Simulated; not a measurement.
Consider this structure.

```cif
data_structure
_symmetry_space_group_name_H-M 'P 1'
_symmetry_Int_Tables_number 1
_cell_length_a 3.1496
_cell_length_b 3.1496
_cell_length_c 12.0877
_cell_angle_alpha 90.000
_cell_angle_beta 90.000
_cell_angle_gamma 120.000
_cell_volume 103.85
loop_
_atom_site_label
_atom_site_type_symbol
_atom_site_fract_x
_atom_site_fract_y
_atom_site_fract_z
_atom_site_occupancy
S1 S 0.33333 0.66667 0.12023 1
S2 S 0.66667 0.33333 0.62072 1
S3 S 0.66667 0.33333 0.87977 1
S4 S 0.33333 0.66667 0.37928 1
Mo1 Mo 0.33333 0.66667 0.75025 1
Mo2 Mo 0.66667 0.33333 0.24975 1
```

### Give a crystallographic description of this input.

It has the composition MoS$_{2}$. Strictly the space group is P-3m1 (No. 164, within 0.01 Å). It is a distorted form of a primitive hexagonal structure, space group P6_3/mmc (No. 194) within 0.25 Å: 2H molybdenite (MoS₂) type. It has 6 atoms to the cell (2 Mo, 4 S). The polyhedra are MoS6 trigonal prisms; they share edges. Around each S lie three Mo in a trigonal pyramidal arrangement at 2.40 Å. Around each Mo lie six S in a trigonal prismatic arrangement at 2.40 Å. Some metal-metal contacts may not be counted. The contacts within bonding distance build MoS2 layers parallel to (001).

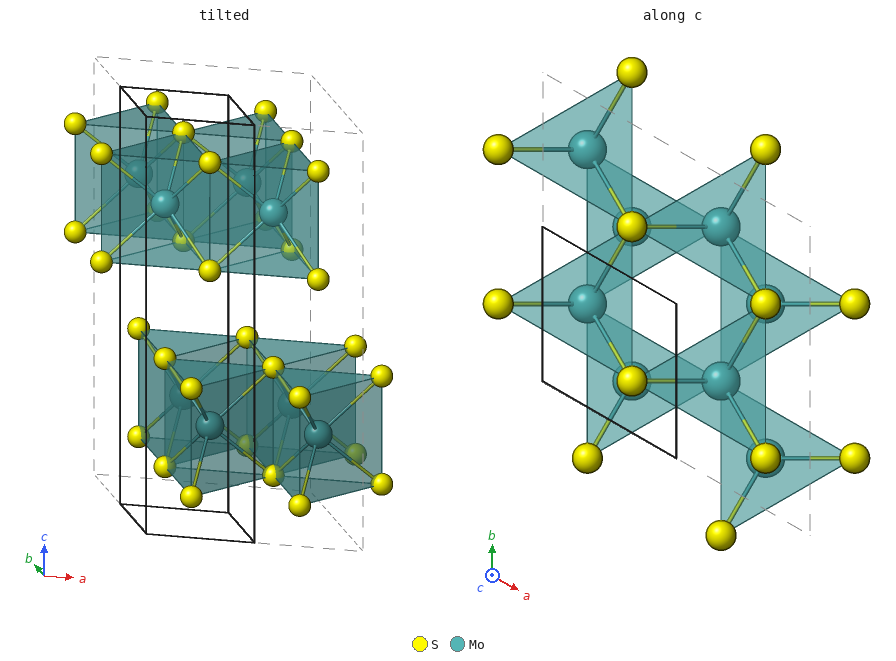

The crystal in a polyhedral representation, seen slightly off an axis and along the c axis. One unit cell is drawn solid; the view covers 2×2×1 cells. A few atoms beyond the faces are included.

The initial geometry was a structure listed in the Materials Project, with elements exchanged, so it need not be a known form of the compound. Earlier steps of the study may have refined or changed the cell and positions. It was the input of a calculation with the program.

Run time: the run behind this (6 atoms in its input) took 15 s on one thread of Intel Xeon 6975P-C (Granite Rapids), with a peak memory of 0.48 GiB. The command was `dft run input.yaml --threads 1 --pin off --max-ram 2560MiB --backend cpu --events-out ev --progress --plain --runs-dir out`. The host was shared, and the program was a development build.
